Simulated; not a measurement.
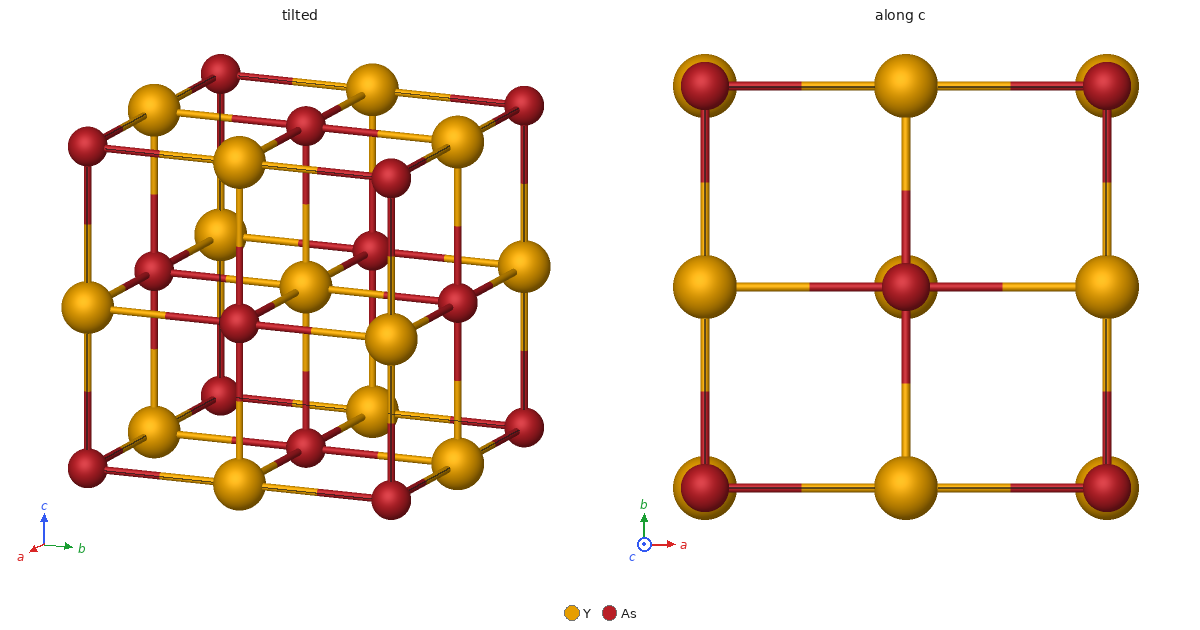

The crystal in a ball-and-stick representation, seen slightly off an axis and along the c axis. Lines trace the edges of the conventional unit cell. Cell: a = 5.83 Å, b = 5.83 Å, c = 5.83 Å, α = 90.00°, β = 90.00°, γ = 90.00°.

Origin of the cell: a structure as deposited in the Crystallography Open Database. Earlier steps of the study may have refined or changed the cell and positions. It went into a calculation with the program.

State composition, symmetry and coordination.

It has the composition YAs. Space group Fm-3m (No. 225), lattice face-centred cubic. The prototype is rock salt (NaCl type). Atoms per cell: 8 (4 Y, 4 As). Each Y has six As in an octahedral arrangement at about 2.9 Å. Each As atom has six Y in an octahedral arrangement at about 2.9 Å around it. The bonds build a three-dimensional framework.

Computational set-up: DFT PBE, scalar-relativistic, plane waves, PAW, plane-wave cutoff 420 eV, k-points about 0.16 Å⁻¹ apart, Gaussian smearing of 0.1 eV, no spin polarisation.

How large a gap does the method give, if there is one?

A metal: bands cross the Fermi level.

What net charge does each kind of atom have (Bader)?

Y +1.72 e; As -1.72 e.

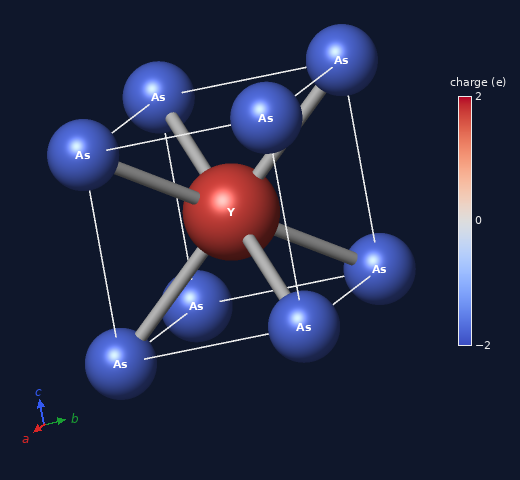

The atoms coloured by those charges. The run's cell of 2 atoms is drawn, so axes and origin can differ from the first picture.

Is the structure relaxed at this level of theory?

Yes. All forces vanish to within 0.01 eV/Å. The pressure is 0.0 GPa, close to zero.

Timing: the PBE single point behind this (2 atoms in its input) took 19 s of wall time on one thread of Arm Neoverse V1. The command was `dft run input.yaml --threads 1 --pin off --max-ram 2560MiB --backend cpu --events-out ev --progress --plain --runs-dir out`. The host was shared, so the time is rough. The program was a development build.
